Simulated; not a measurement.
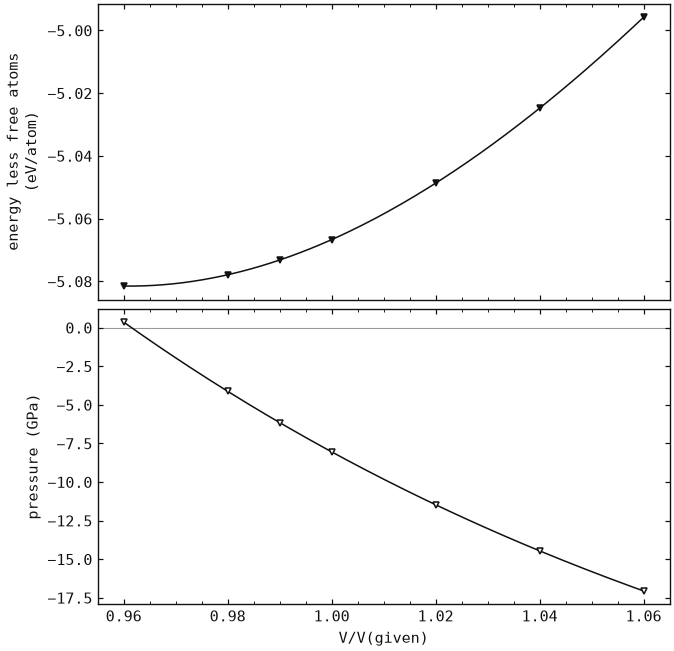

Method: periodic Kohn-Sham DFT of a crystal at fixed atoms, scaled to the stated factor times the given cell; pressure positive in compression, energy less spherical unpolarised free atoms. Level: LDA.

```
           setting              value
            method  all-electron LAPW
        relativity             scalar
            k mesh           18×18×18
       occupations        Fermi–Dirac
    smearing width            0.05 eV
basis error target    0.25 (meV/atom)
           nucleus           Gaussian
```

Starting cell:
```
CELL_PARAMETERS angstrom
0.00000 1.94490 1.94490
1.94490 0.00000 1.94490
1.94490 1.94490 0.00000
ATOMIC_POSITIONS crystal
Pd 0.00000 0.00000 0.00000
```

Figure. Energy less free atoms and pressure against V/V(given) for Pd, space group Fm-3m (No. 225).

V(given) is 14.71 Å³/atom.

The energy less free atoms rises from −5.0815 eV/atom at V/V(given) 0.96 to −4.9958 eV/atom at 1.06. The pressure falls from 0.4 GPa at V/V(given) 0.96 to −17.1 GPa at 1.06, and changes sign near 0.96. The volume at zero pressure from a fit of the pressures is 14.2 Å³/atom. The bulk modulus from that fit is 228 GPa.

Time and hardware: 7 timed runs behind this took 19 to 28 s of wall time each (median 20 s), on one thread of Arm Neoverse V1. Launch command: `dft run input.yaml --threads 1 --pin off --max-ram 3072MiB --backend cpu --events-out ev --progress --plain --runs-dir out`. The hosts were shared, so the times are rough. The program was a development build.
